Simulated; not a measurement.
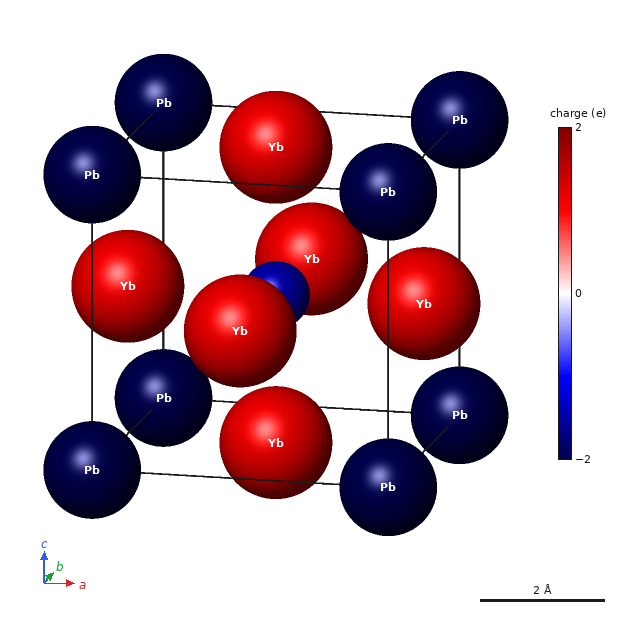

The crystal in a spheres-only representation, seen slightly off an axis. The lines enclose the simulation cell; boundary atoms appear with their images. The atoms of this Yb₃PbO cell are coloured by their Bader charge.

All computed values are from DFT, PAW plane waves, PBE+U, spin-orbit. Settings: plane waves up to 420 eV, k-point mesh 5×5×5, Fermi-Dirac smearing of 0.1 eV, U_eff = 6.59 eV on Yb f, spinor wavefunctions.

**Summarise the charge transfer.**

Most positive: Yb; most negative: Pb. Charges: about Yb +1.2 e; Pb -2.0 e; O -1.5 e.

The structure is a structure as deposited in the Crystallography Open Database, scaled to 103.5 % of the listed volume; no relaxation was done. It was run through an electronic-structure code as a DFT input.

Timing: the run behind this (5 atoms in its input) took 1.8 min on 2 threads (processor not recorded). The program was a development build.
